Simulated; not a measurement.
## Run report: W, geometry relaxation (part 1 of 3)

W (slab, 17 atoms in the cell), computed with DFT PBE+D3(BJ), scalar-relativistic, plane waves, PAW, spin-polarised.

The structure derives from an entry of the Crystallography Open Database. The input holds or restrains some coordinates. Figures and captions count atoms from 1; the log counts them from 0 in places.

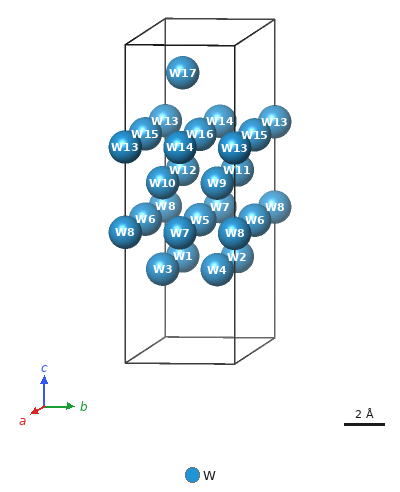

Figure 1. The structure as given in the input (spheres-only view of the cell of the calculation, with the vacuum cut short, seen slightly off an axis; atoms are numbered from 1 in the order of the input). An atom can appear more than once, as a periodic image.

### Results in brief

- outcome: converged under the restraints of the input
- electrons treated: 238
- free energy: −176537.7677 eV
- work function, top face: 3.28 eV
- work function, bottom face: 4.88 eV
- Fermi energy: 5.900 eV
- gap on the k-point mesh: none (metallic)
- net moment of the cell: 0.00 μB
- integrated absolute moment: 0.00 μB
- final volume: 725.69 Å³
- work function (upper face): 3.28 eV
- largest force (length of the vector) at the end, held atoms and coordinates included: 0.557 eV/Å
- hardware: 4 threads of Intel Xeon @ 2.90GHz (Ice Lake), 192 GiB of memory available, shared host
- wall time: 20 min (CPU time 76 min)
- peak memory: 3.4 GiB

The program warns: starting moments were lost or changed; the exchange-correlation potential is rough where the density is thin. Spin–orbit coupling is left out, which matters for W.

### Input file
```yaml
crystal:
  lattice:
    - [5.4723966476, 0.0, 0.0]
    - [-1.8241322159, 5.1594250385, 0.0]
    - [0.0, 0.0, 25.7022897284]
  atoms:
    - { symbol: W, position: [0.25, 0.25, 0.3307098351] }
    - { symbol: W, position: [0.25, 0.75, 0.3307098351] }
    - { symbol: W, position: [0.75, 0.25, 0.3307098351] }
    - { symbol: W, position: [0.75, 0.75, 0.3307098351] }
    - { symbol: W, position: [0.5, 0.5, 0.4176319187] }
    - { symbol: W, position: [0.5, 0.0, 0.4176319187] }
    - { symbol: W, position: [0.0, 0.5, 0.4176319187] }
    - { symbol: W, position: [0.0, 0.0, 0.4176319187] }
    - { symbol: W, position: [0.75, 0.75, 0.505017285] }
    - { symbol: W, position: [0.75, 0.25, 0.505017285] }
    - { symbol: W, position: [0.25, 0.75, 0.505017285] }
    - { symbol: W, position: [0.25, 0.25, 0.505017285] }
    - { symbol: W, position: [0.0, 0.0, 0.5896310433] }
    - { symbol: W, position: [0.0, 0.5, 0.5896310433] }
    - { symbol: W, position: [0.5, 0.0, 0.5896310433] }
    - { symbol: W, position: [0.5, 0.5, 0.5896310433] }
    - { symbol: W, position: [0.25, 0.25, 0.7001270353], spin: 4.0 }
basis:
  ecutwfc: 420
kpoints:
  mp_grid: { grid: [6, 6, 1] }
hamiltonian:
  xc: pbe
  dispersion: d3bj
scf:
  occupations: { method: gaussian, width: 0.1 }
output:
  forces: true
  eigenvalues: true
  populations: true
  write_density: true
  write_potential: true
  elf: true
  volumetric_format: npy
magnetization:
  spin_polarized: true
relax:
  adjacent_minimum: "off"
  f_tol: 0.03
  max_steps: 70
  constraints: [{ sites: [0, 1, 2, 3, 4, 5, 6, 7] }]
efield:
  axis: 3
  dipole_correction: true
```

Launched with:
```bash
dft run input.yaml --threads 4 --pin off --max-ram 10240MiB --backend cpu --events-out ev --progress --plain --runs-dir out
```

### The program's output
```
Engine: dft, x86_64-unknown-linux-gnu
Pseudopotentials: kind: paw
Pseudopotential: W, paw, valence charge 14, recommended cutoff 420 eV (normal), W.paw
Functional definition: PBE
  parameter kappa = 0.804
  parameter beta = 0.06672455060314922
  exchange = pbe_x(kappa = kappa, mu = beta*pi^2/3)
  correlation = pbe_c(beta = beta)
Crystal: 17 atoms, lattice volume = 725.689 Å³
Basis set: ecut = 420 eV, 14177 PW (Γ), exchange–correlation on 80×80×360 points (8 copies of the dense FFT grid, shifted against one another)
Bands: 146, of which v1, the nominal top of the filled ones, is band 119 counted from 1 (118 counted from 0)
Symmetry: 4 space group operations
k-points: 13 of 36
Non-local potential: W, projectors of the file, l = 0: 3, l = 1: 2, l = 2: 2, l = 3: 1
PAW form: soft (Blöchl's): semilocal exchange-correlation on the pseudo side does not see the compensation charge
PAW one-centre angular grid: W, 590 points (default); XC on 64 Gauss nodes
Initial density: superposition of atomic densities (neutral atoms: chi_scale 0, normalization atom)
Starting moments: Σ|m| = 4 μB on 1 of 17 sites
Initial wavefunctions: pseudopotential atomic-orbital guess
Functional: x = pbe(κ = 0.804, μ = 0.2195149727645171), c = pbe(β = 0.06672455060314922)
SCF iter   1: F=—  HF=-176541.256527 eV  |F-HF|=—  |Δ(HF+E_count)|=         —  Δρ=2.28e-2 (↑2.28e-2 ↓1.98e-2)  dr2=9.30e1  dr2_m=2.02e-1  M=3.265 μB ∫|m|=3.888 μB  β_m=1.00  ethr=3.10e-3  p=0.000 e·Å  D=9.43e-7 V/Å  ΔV_dip=-0.00 eV  dr2_dipole=5.73e0  V_vac-E_F(+/−)=6.88/6.88 eV  ⟨swp⟩=9.3  Hψ=18465  notcnv=0
Mixer restart at iter 1: flushing history
efield: sawtooth ramp at fractional position 0.9654 (placed from the atoms, in the widest stretch of the axis that holds none; the zero of the levels goes with the place), width 0.1000; the density the first Hamiltonian is built on has a dipole p = 0.000 e·Å; the dipole correction subtracts the counter field D = 9.43e-7 V/Å, which shifts the + side's vacuum level by -0.00 eV against the − side's; the planar-averaged density in the ramp window peaks in size at 3.3e-6 e/Å³
preconditioner: auto → LDOS  [metal: Δε(μ)=0.001 eV  Ē_g=5.023 eV  σ=0.100 eV  W_gap=0.01  n_scr=126 (ndim 8)  ℏωp=13.9 eV  f_vac=0.524  D(μ)=16.23/eV (n_scr^D=96)]
spin=Collinear: LDOS preconditioning applied to the charge; magnetization (m = ρ↑ − ρ↓) channel mixes plain (no charge-response kernel on spin).
SCF iter   2: F=—  HF=-176536.320690 eV  |F-HF|=—  |Δ(HF+E_count)|=    4.94e0  Δρ=1.41e-2 (↑1.36e-2 ↓1.41e-2)  dr2=4.70e1  dr2_m=6.59e-3  M=3.331 μB ∫|m|=4.172 μB  β_m=0.51  ethr=3.10e-3  p=0.059 e·Å  D=1.47e-2 V/Å  ΔV_dip=-0.38 eV  dr2_dipole=6.20e0  V_vac-E_F(+/−)=5.89/6.27 eV  ⟨swp⟩=2.2  Hψ=5852  notcnv=0  defer=403
density mixer auto → msr1: a metal under ldos (density of states about μ 1.58 of a free-electron gas's, 126 screened modes)
SCF iter   3: F=—  HF=-176533.018059 eV  |F-HF|=—  |Δ(HF+E_count)|=    3.30e0  Δρ=7.30e-3 (↑6.59e-3 ↓7.30e-3)  dr2=1.86e0  dr2_m=2.17e-1  M=3.258 μB ∫|m|=4.419 μB  β_m=0.59  ethr=3.10e-3  p=0.272 e·Å  D=6.79e-2 V/Å  ΔV_dip=-1.75 eV  dr2_dipole=6.37e-1  V_vac-E_F(+/−)=3.51/5.25 eV  ⟨swp⟩=6.2  Hψ=9473  notcnv=0  defer=411
SCF iter   4: F=—  HF=-176533.260648 eV  |F-HF|=—  |Δ(HF+E_count)|=   2.43e-1  Δρ=3.60e-3 (↑3.60e-3 ↓2.75e-3)  dr2=1.21e-1  dr2_m=5.24e-2  M=3.352 μB ∫|m|=4.539 μB  β_m=0.61  ethr=7.81e-4  p=0.276 e·Å  D=6.88e-2 V/Å  ΔV_dip=-1.77 eV  dr2_dipole=3.36e-6  V_vac-E_F(+/−)=3.35/5.12 eV  ⟨swp⟩=3.5  Hψ=6371  notcnv=0  defer=435
SCF iter   5: F=—  HF=-176533.387922 eV  |F-HF|=—  |Δ(HF+E_count)|=         —  Δρ=3.42e-3 (↑3.42e-3 ↓1.89e-3)  dr2=9.94e-2  dr2_m=4.36e-2  M=3.632 μB ∫|m|=4.869 μB  β_m=0.61  ethr=5.07e-5  p=0.264 e·Å  D=6.59e-2 V/Å  ΔV_dip=-1.69 eV  dr2_dipole=4.38e-2  V_vac-E_F(+/−)=3.38/5.07 eV  ⟨swp⟩=3.2  Hψ=6931  notcnv=0  defer=433
SCF iter   6: F=—  HF=-176533.426146 eV  |F-HF|=—  |Δ(HF+E_count)|=   3.82e-2  Δρ=1.24e-3 (↑1.24e-3 ↓7.65e-4)  dr2=2.32e-2  dr2_m=5.67e-3  M=3.658 μB ∫|m|=4.949 μB  β_m=0.76  ethr=4.18e-5  p=0.242 e·Å  D=6.03e-2 V/Å  ΔV_dip=-1.55 eV  dr2_dipole=1.35e-2  V_vac-E_F(+/−)=3.48/5.03 eV  ⟨swp⟩=2.6  Hψ=6259  notcnv=0  defer=438
SCF iter   7: F=—  HF=-176533.442878 eV  |F-HF|=—  |Δ(HF+E_count)|=   1.67e-2  Δρ=4.34e-4 (↑4.34e-4 ↓2.18e-4)  dr2=6.54e-3  dr2_m=5.05e-4  M=3.701 μB ∫|m|=5.055 μB  β_m=0.81  ethr=9.73e-6  p=0.228 e·Å  D=5.68e-2 V/Å  ΔV_dip=-1.46 eV  dr2_dipole=4.49e-3  V_vac-E_F(+/−)=3.50/4.96 eV  ⟨swp⟩=3.1  Hψ=6900  notcnv=0  defer=438
SCF iter   8: F=—  HF=-176533.444249 eV  |F-HF|=—  |Δ(HF+E_count)|=   1.37e-3  Δρ=1.65e-4 (↑1.56e-4 ↓1.65e-4)  dr2=1.65e-3  dr2_m=1.12e-5  M=3.705 μB ∫|m|=5.095 μB  β_m=0.67  ethr=2.75e-6  p=0.218 e·Å  D=5.43e-2 V/Å  ΔV_dip=-1.40 eV  dr2_dipole=1.35e-4  V_vac-E_F(+/−)=3.53/4.93 eV  ⟨swp⟩=2.6  Hψ=6069  notcnv=0  defer=438
SCF iter   9: F=—  HF=-176533.444065 eV  |F-HF|=—  |Δ(HF+E_count)|=   1.84e-4  Δρ=7.03e-5 (↑7.03e-5 ↓5.61e-5)  dr2=1.15e-4  dr2_m=1.24e-5  M=3.704 μB ∫|m|=5.098 μB  β_m=0.69  ethr=6.94e-7  p=0.216 e·Å  D=5.39e-2 V/Å  ΔV_dip=-1.39 eV  dr2_dipole=9.18e-6  V_vac-E_F(+/−)=3.54/4.92 eV  ⟨swp⟩=2.9  Hψ=5693  notcnv=0  defer=438
SCF iter  10: F=—  HF=-176533.444101 eV  |F-HF|=—  |Δ(HF+E_count)|=   3.61e-5  Δρ=2.24e-5 (↑2.24e-5 ↓1.99e-5)  dr2=1.41e-5  dr2_m=1.78e-6  M=3.701 μB ∫|m|=5.097 μB  β_m=0.76  ethr=4.85e-8  p=0.216 e·Å  D=5.38e-2 V/Å  ΔV_dip=-1.38 eV  dr2_dipole=2.48e-7  V_vac-E_F(+/−)=3.54/4.92 eV  ⟨swp⟩=3.0  Hψ=7469  notcnv=0  defer=438
SCF iter  11: F=-176533.444109 eV  HF=-176533.444111 eV  |F-HF|=1.68e-6  |Δ(HF+E_count)|=   9.27e-6  Δρ=8.42e-6 (↑8.42e-6 ↓7.14e-6)  dr2=3.25e-6  dr2_m=1.56e-7  M=3.700 μB ∫|m|=5.097 μB  ethr=5.90e-9  p=0.215 e·Å  D=5.37e-2 V/Å  ΔV_dip=-1.38 eV  dr2_dipole=4.64e-7  V_vac-E_F(+/−)=3.54/4.92 eV  ⟨swp⟩=26.8  Hψ=43330  notcnv=0
SCF 1 converged in 11 iterations: F = -176533.444109 eV  dr2 = 3.25e-6
  greatest PAW one-centre occupation: 1.000 electrons in one spin orbital (limit 2), on the W atom at site 16 (counted from 0), in its partial waves of l = 0
relax step   1: F+E_penalty+E_count = -176533.44410886 eV  Δ(F+E_penalty+E_count) = +0.000e0 eV  max|allowed force component| = 3.283e0 eV/Å  Δτ_max = 0.0000 Å  (11 SCF iters, dr2 threshold 2.25e-5 eV, accepted)
Initial density: handed on by an earlier stage of this run
Starting moments: Σ|m| = 4 μB on 1 of 17 sites; this step starts from the density that it was given
Initial wavefunctions: those handed on with the density
iter 1 solved again at ethr=3.05e-4 eV; its pass at ethr=3.10e-3 eV (dr2=7.27e-1 eV) is discarded
SCF iter   1: F=—  HF=-176534.236166 eV  |F-HF|=—  |Δ(HF+E_count)|=         —  Δρ=8.91e-3 (↑8.91e-3 ↓7.68e-3)  dr2=7.23e-1  dr2_m=4.05e-1  M=2.744 μB ∫|m|=4.385 μB  β_m=1.00  ethr=3.05e-4  p=0.215 e·Å  D=5.37e-2 V/Å  ΔV_dip=-1.38 eV  dr2_dipole=3.85e-2  V_vac-E_F(+/−)=3.54/4.92 eV  ⟨swp⟩=2.1  Hψ=11824  notcnv=0  defer=376
efield: sawtooth ramp at fractional position 0.9654 (handed on by an earlier solve), width 0.1000; the density the first Hamiltonian is built on has a dipole p = 0.215 e·Å; the dipole correction subtracts the counter field D = 5.37e-2 V/Å, which shifts the + side's vacuum level by -1.38 eV against the − side's; the planar-averaged density in the ramp window peaks in size at 3.7e-6 e/Å³
preconditioner: auto → LDOS  [metal: Δε(μ)=0.004 eV  Ē_g=4.560 eV  σ=0.100 eV  W_gap=0.02  n_scr=126 (ndim 8)  ℏωp=13.9 eV  f_vac=0.534  D(μ)=12.37/eV (n_scr^D=76)]
spin=Collinear: LDOS preconditioning applied to the charge; magnetization (m = ρ↑ − ρ↓) channel mixes plain (no charge-response kernel on spin).
SCF iter   2: F=—  HF=-176534.482678 eV  |F-HF|=—  |Δ(HF+E_count)|=   2.47e-1  Δρ=3.41e-3 (↑3.41e-3 ↓2.18e-3)  dr2=3.53e-1  dr2_m=2.11e-2  M=2.397 μB ∫|m|=4.043 μB  β_m=0.35  ethr=3.04e-4  p=0.231 e·Å  D=5.76e-2 V/Å  ΔV_dip=-1.48 eV  dr2_dipole=8.86e-3  V_vac-E_F(+/−)=3.44/4.92 eV  ⟨swp⟩=2.8  Hψ=6556  notcnv=0  defer=395
density mixer auto → msr1: a metal under ldos (density of states about μ 1.48 of a free-electron gas's, 126 screened modes)
SCF iter   3: F=—  HF=-176534.364285 eV  |F-HF|=—  |Δ(HF+E_count)|=   1.18e-1  Δρ=2.06e-3 (↑1.63e-3 ↓2.06e-3)  dr2=5.52e-2  dr2_m=1.46e-2  M=2.386 μB ∫|m|=3.999 μB  β_m=0.52  ethr=1.48e-4  p=0.249 e·Å  D=6.22e-2 V/Å  ΔV_dip=-1.60 eV  dr2_dipole=3.05e-4  V_vac-E_F(+/−)=3.32/4.92 eV  ⟨swp⟩=2.8  Hψ=5846  notcnv=0  defer=411
SCF iter   4: F=—  HF=-176534.351268 eV  |F-HF|=—  |Δ(HF+E_count)|=   1.30e-2  Δρ=6.69e-4 (↑6.69e-4 ↓6.26e-4)  dr2=2.23e-3  dr2_m=2.38e-3  M=2.618 μB ∫|m|=4.215 μB  β_m=0.76  ethr=2.32e-5  p=0.258 e·Å  D=6.43e-2 V/Å  ΔV_dip=-1.65 eV  dr2_dipole=3.74e-4  V_vac-E_F(+/−)=3.26/4.92 eV  ⟨swp⟩=2.5  Hψ=6198  notcnv=0  defer=411
SCF iter   5: F=—  HF=-176534.355617 eV  |F-HF|=—  |Δ(HF+E_count)|=         —  Δρ=4.17e-4 (↑4.17e-4 ↓4.07e-4)  dr2=4.09e-4  dr2_m=1.04e-3  M=2.691 μB ∫|m|=4.300 μB  β_m=0.76  ethr=9.37e-7  p=0.257 e·Å  D=6.40e-2 V/Å  ΔV_dip=-1.65 eV  dr2_dipole=3.04e-6  V_vac-E_F(+/−)=3.27/4.92 eV  ⟨swp⟩=3.2  Hψ=7267  notcnv=0  defer=411
Mixer restart at iter 5: flushing history
SCF iter   6: F=—  HF=-176534.356412 eV  |F-HF|=—  |Δ(HF+E_count)|=   7.95e-4  Δρ=2.50e-4 (↑2.50e-4 ↓2.29e-4)  dr2=1.64e-4  dr2_m=3.50e-4  M=2.714 μB ∫|m|=4.333 μB  β_m=0.88  ethr=1.72e-7  p=0.256 e·Å  D=6.38e-2 V/Å  ΔV_dip=-1.64 eV  dr2_dipole=7.33e-8  V_vac-E_F(+/−)=3.28/4.92 eV  ⟨swp⟩=3.5  Hψ=7831  notcnv=0  defer=409
SCF iter   7: F=—  HF=-176534.356672 eV  |F-HF|=—  |Δ(HF+E_count)|=   2.60e-4  Δρ=1.31e-4 (↑1.31e-4 ↓1.03e-4)  dr2=4.03e-4  dr2_m=5.84e-5  M=2.731 μB ∫|m|=4.359 μB  β_m=0.94  ethr=6.91e-8  p=0.255 e·Å  D=6.37e-2 V/Å  ΔV_dip=-1.64 eV  dr2_dipole=7.51e-5  V_vac-E_F(+/−)=3.28/4.92 eV  ⟨swp⟩=3.4  Hψ=8213  notcnv=0  defer=409
SCF iter   8: F=—  HF=-176534.356779 eV  |F-HF|=—  |Δ(HF+E_count)|=   1.07e-4  Δρ=4.23e-5 (↑4.23e-5 ↓2.26e-5)  dr2=1.19e-4  dr2_m=2.61e-6  M=2.753 μB ∫|m|=4.389 μB  β_m=0.97  ethr=6.91e-8  p=0.254 e·Å  D=6.34e-2 V/Å  ΔV_dip=-1.63 eV  dr2_dipole=6.20e-5  V_vac-E_F(+/−)=3.29/4.92 eV  ⟨swp⟩=3.3  Hψ=7273  notcnv=0  defer=409
SCF iter   9: F=-176534.356740 eV  HF=-176534.356779 eV  |F-HF|=3.94e-5  |Δ(HF+E_count)|=   4.30e-8  Δρ=1.95e-5 (↑1.95e-5 ↓1.81e-5)  dr2=3.41e-5  dr2_m=3.34e-7  M=2.754 μB ∫|m|=4.392 μB  ethr=4.20e-8  p=0.254 e·Å  D=6.33e-2 V/Å  ΔV_dip=-1.63 eV  dr2_dipole=1.23e-5  V_vac-E_F(+/−)=3.29/4.92 eV  ⟨swp⟩=24.2  Hψ=42783  notcnv=0
SCF 2 converged in 9 iterations: F = -176534.356740 eV  dr2 = 3.41e-5
relax step   2: F+E_penalty+E_count = -176534.35673996 eV  Δ(F+E_penalty+E_count) = -9.126e-1 eV  max|allowed force component| = 4.379e0 eV/Å  Δτ_max = 0.1949 Å  (9 SCF iters, dr2 threshold 1.00e-4 eV, accepted)
[... from here on the SCF iterations and repeated set-up lines of each step are left out, up to the last step ...]
SCF 3 converged in 11 iterations: F = -176535.509638 eV  dr2 = 2.88e-6
relax step   3: F+E_penalty+E_count = -176535.50963821 eV  Δ(F+E_penalty+E_count) = -1.153e0 eV  max|allowed force component| = 5.561e0 eV/Å  Δτ_max = 0.1962 Å  (11 SCF iters, dr2 threshold 1.00e-4 eV, accepted)
SCF 4 converged in 10 iterations: F = -176536.740691 eV  dr2 = 2.62e-6
relax step   4: F+E_penalty+E_count = -176536.74069055 eV  Δ(F+E_penalty+E_count) = -1.231e0 eV  max|allowed force component| = 4.842e0 eV/Å  Δτ_max = 0.1949 Å  (10 SCF iters, dr2 threshold 1.00e-4 eV, accepted)
SCF 5 converged in 9 iterations: F = -176537.476159 eV  dr2 = 1.74e-6
relax step   5: F+E_penalty+E_count = -176537.47615870 eV  Δ(F+E_penalty+E_count) = -7.355e-1 eV  max|allowed force component| = 1.670e0 eV/Å  Δτ_max = 0.1907 Å  (9 SCF iters, dr2 threshold 1.00e-4 eV, accepted)
SCF 6 converged in 9 iterations: F = -176537.744576 eV  dr2 = 5.61e-7
relax step   6: F+E_penalty+E_count = -176537.74457567 eV  Δ(F+E_penalty+E_count) = -2.684e-1 eV  max|allowed force component| = 4.319e-1 eV/Å  Δτ_max = 0.1946 Å  (9 SCF iters, dr2 threshold 1.00e-4 eV, accepted)
SCF 7 converged in 9 iterations: F = -176537.754878 eV  dr2 = 5.56e-8
relax step   7: F+E_penalty+E_count = -176537.75487753 eV  Δ(F+E_penalty+E_count) = -1.030e-2 eV  max|allowed force component| = 3.258e-1 eV/Å  Δτ_max = 0.0631 Å  (9 SCF iters, dr2 threshold 1.25e-5 eV, accepted)
SCF 8 converged in 8 iterations: F = -176537.767722 eV  dr2 = 7.04e-8
relax step   8: F+E_penalty+E_count = -176537.76772213 eV  Δ(F+E_penalty+E_count) = -1.284e-2 eV  max|allowed force component| = 2.708e-2 eV/Å  Δτ_max = 0.0282 Å  (8 SCF iters, dr2 threshold 7.10e-6 eV, accepted)
iter 1 solved again at ethr=2.62e-11 eV; its pass at ethr=3.10e-3 eV (dr2=6.23e-8 eV) is discarded
SCF iter   1: F=—  HF=-176537.767722 eV  |F-HF|=—  |Δ(HF+E_count)|=         —  Δρ=1.83e-6 (↑1.73e-6 ↓1.83e-6)  dr2=6.23e-8  dr2_m=1.65e-8  M=0.000 μB ∫|m|=0.001 μB  β_m=0.46  ethr=2.62e-11  p=0.251 e·Å  D=6.25e-2 V/Å  ΔV_dip=-1.61 eV  dr2_dipole=9.38e-10  V_vac-E_F(+/−)=3.28/4.88 eV  ⟨swp⟩=1.0  Hψ=8945  notcnv=0
efield: sawtooth ramp at fractional position 0.9654 (handed on by an earlier solve), width 0.1000; the density the first Hamiltonian is built on has a dipole p = 0.251 e·Å; the dipole correction subtracts the counter field D = 6.25e-2 V/Å, which shifts the + side's vacuum level by -1.61 eV against the − side's; the planar-averaged density in the ramp window peaks in size at 2.9e-6 e/Å³
preconditioner: auto → LDOS  [metal: Δε(μ)=0.031 eV  Ē_g=4.681 eV  σ=0.100 eV  W_gap=0.17  n_scr=88 (ndim 8)  ℏωp=13.9 eV  f_vac=0.552  D(μ)=10.39/eV (n_scr^D=62)]
spin=Collinear: LDOS preconditioning applied to the charge; magnetization (m = ρ↑ − ρ↓) channel mixes plain (no charge-response kernel on spin).
iter 2 did not close the SCF: its close was put off for a magnetic moment that had not settled (scf_convergence_deferred on its scf_iter line)
SCF iter   2: F=-176537.767722 eV  HF=-176537.767722 eV  |F-HF|=7.33e-9  |Δ(HF+E_count)|=   1.46e-8  Δρ=1.17e-6 (↑9.64e-7 ↓1.17e-6)  dr2=1.14e-8  dr2_m=6.86e-9  M=0.000 μB ∫|m|=0.000 μB  β_m=0.48  ethr=2.62e-11  p=0.251 e·Å  D=6.25e-2 V/Å  ΔV_dip=-1.61 eV  dr2_dipole=7.03e-11  V_vac-E_F(+/−)=3.28/4.88 eV  ⟨swp⟩=9.5  Hψ=26137  notcnv=0
density mixer auto → msr1: a metal under ldos (density of states about μ 1.34 of a free-electron gas's, 126 screened modes)
iter 3 did not close the SCF: its close was put off for a magnetic moment that had not settled (scf_convergence_deferred on its scf_iter line)
SCF iter   3: F=-176537.767722 eV  HF=-176537.767722 eV  |F-HF|=2.53e-9  |Δ(HF+E_count)|=   2.00e-8  Δρ=5.46e-7 (↑5.29e-7 ↓5.46e-7)  dr2=9.43e-10  dr2_m=1.87e-9  M=0.000 μB ∫|m|=0.000 μB  β_m=0.66  ethr=4.79e-12  p=0.251 e·Å  D=6.25e-2 V/Å  ΔV_dip=-1.61 eV  dr2_dipole=1.46e-10  V_vac-E_F(+/−)=3.28/4.88 eV  ⟨swp⟩=8.7  Hψ=25132  notcnv=0
SCF iter   4: F=-176537.767722 eV  HF=-176537.767722 eV  |F-HF|=2.91e-11  |Δ(HF+E_count)|=   5.73e-9  Δρ=8.90e-8 (↑8.90e-8 ↓7.89e-8)  dr2=2.68e-10  dr2_m=2.38e-11  M=-0.000 μB ∫|m|=0.000 μB  ethr=1.00e-12  p=0.251 e·Å  D=6.25e-2 V/Å  ΔV_dip=-1.61 eV  dr2_dipole=7.30e-12  V_vac-E_F(+/−)=3.28/4.88 eV  ⟨swp⟩=8.0  Hψ=25359  notcnv=0
the starting moments were not kept: the SCF closed with an absolute magnetisation of 3.0e-5 μB, where they sum to 4 μB in size (1 site). That is at most 0.1 of that sum. Measured as dr2_m measures the in/out step, that magnetisation stands 2.3e-11 eV from none, at or under the dr2_threshold of 1.0e-7 eV: it is no larger than a step whose dr2_m would equal this threshold.
SCF 9 converged in 4 iterations: F = -176537.767722 eV  dr2 = 2.68e-10
relax step   9: F+E_penalty+E_count = -176537.76772220 eV  Δ(F+E_penalty+E_count) = -7.055e-8 eV  max|allowed force component| = 2.709e-2 eV/Å  Δτ_max = 0.0000 Å  (4 SCF iters, accepted)
```
